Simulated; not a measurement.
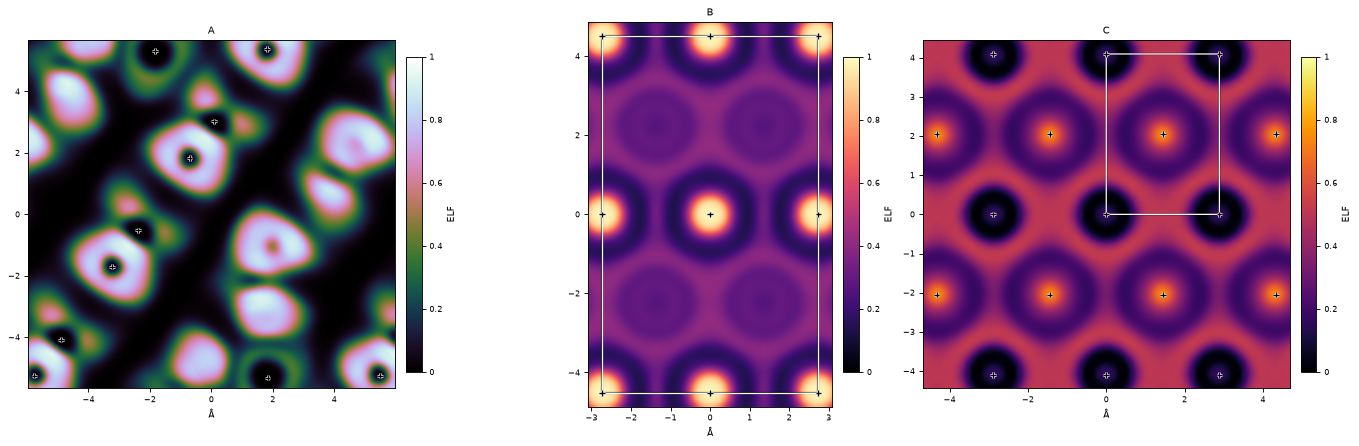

The ELF of 3 systems, each on a plane through atoms (crosses mark nuclei in the plane).

Computed with an electronic-structure code, DFT PBE, scalar-relativistic, plane waves, PAW.

System 1: CoSn2, the (11̄0) plane of the conventional cell. Space group I4/mcm; computed without spin polarisation.

```cif
data_structure
_symmetry_space_group_name_H-M 'P 1'
_symmetry_Int_Tables_number 1
_cell_length_a 6.3805
_cell_length_b 6.3805
_cell_length_c 5.4822
_cell_angle_alpha 90.000
_cell_angle_beta 90.000
_cell_angle_gamma 90.000
_cell_volume 223.19
loop_
_atom_site_label
_atom_site_type_symbol
_atom_site_fract_x
_atom_site_fract_y
_atom_site_fract_z
_atom_site_occupancy
Co1 Co 0.00000 0.00000 0.25000 1
Co2 Co 0.50000 0.50000 0.75000 1
Co3 Co 0.00000 0.00000 0.75000 1
Co4 Co 0.50000 0.50000 0.25000 1
Sn1 Sn 0.16616 0.66616 0.00000 1
Sn2 Sn 0.66616 0.16616 0.50000 1
Sn3 Sn 0.33384 0.16616 0.00000 1
Sn4 Sn 0.83384 0.66616 0.50000 1
Sn5 Sn 0.83384 0.33384 0.00000 1
Sn6 Sn 0.33384 0.83384 0.50000 1
Sn7 Sn 0.16616 0.33384 0.50000 1
Sn8 Sn 0.66616 0.83384 0.00000 1
```

System 2: TlB17N18 (cell charge +1, with a compensating background) (cell with a defect), the (111) plane of the calculation cell. The program warned that a starting moment wasn't kept; spin-polarised, but the moments vanished.

```xyz
36
Lattice="3.7683 -6.5268 0.0000 -7.5365 0.0000 0.0000 0.0000 0.0000 -8.3432" Properties=species:S:1:pos:R:3 pbc="T T T"
Tl   -2.5140   -2.9035   -4.6803
B    -3.7803   -0.7018   -6.3803
B    -1.2411   -5.1003   -6.3812
B     0.0250   -2.9074   -6.3812
B    -1.2485   -0.7018   -6.3804
B     1.2538   -5.0788   -6.6591
B    -5.0538   -2.9076   -6.3803
B    -6.2827   -0.7276   -6.3887
B    -3.7879   -5.1003   -6.3804
B    -1.2296   -3.6451   -2.0849
B    -2.5153   -1.4182   -2.0847
B     0.0011   -5.8012   -2.0070
B     1.2530   -3.6328   -2.0070
B     0.0003   -1.4505   -2.0195
B     2.5050   -5.8012   -2.0070
B    -3.8010   -3.6451   -2.0846
B    -5.0308   -1.4505   -2.0192
B    -2.5152   -5.8075   -2.0195
N    -2.5153   -2.9028   -2.2829
N    -3.7713   -0.7267   -2.0293
N    -1.2587   -5.0785   -2.0295
N    -0.0027   -2.9031   -2.0295
N    -1.2592   -0.7268   -2.0296
N     1.2531   -5.0785   -2.0063
N    -5.0278   -2.9031   -2.0293
N    -6.2836   -0.7272   -2.0073
N    -3.7718   -5.0785   -2.0295
N    -1.0908   -3.7251   -6.0591
N    -2.5143   -1.2590   -6.0575
N    -0.0046   -5.8055   -6.6546
N     1.2539   -3.6257   -6.6546
N    -0.0011   -1.4522   -6.3523
N     2.5122   -5.8054   -6.6541
N    -3.9383   -3.7254   -6.0577
N    -5.0276   -1.4522   -6.3522
N    -2.5144   -5.8054   -6.3524
```

System 3: AlNi, the (101̄) plane of the standardised cell. Space group P4/mmm; a cell that goes back to a database of computed crystals (as listed there, or changed since), not necessarily the ambient phase; computed without spin polarisation.

```
Al Ni
1.0
     2.04281   -2.04281    0.00000
     2.04281    2.04281    0.00000
     0.00000    0.00000    2.90114
Al Ni
1 1
Cartesian
  0.0000 0.0000 0.0000
  2.0428 0.0000 1.4506
```

Q: Which map belongs to which system?

A: Panel A is system 2, TlB17N18: the plane holds Tl, B and N. B–N (1.43 Å): the ELF peaks at about 0.95 between the atoms; a polar covalent bond. Panel B is system 1, CoSn2: the plane holds Co. Co–Co (2.74 Å): the ELF is about 0.35 at the midpoint. Panel C is system 3, AlNi: the plane holds Al and Ni. Al–Ni (2.51 Å): the ELF is about 0.40 at the midpoint.

Wall times: PBE cell relaxation (2 runs, 2 to 6 atoms), 80 to 88 s each on 1 to 2 threads; PBE relaxation (36 atoms), 2.6 min on 4 threads. They ran on Arm Neoverse V1 or Arm Neoverse V2. Launch command of the longest: `dft run input.yaml --threads 4 --pin off --max-ram 10240MiB --backend cpu --events-out ev --progress --plain --runs-dir out`. Each time covers all that its run computed. The hosts were shared with other jobs. The program was a development build.
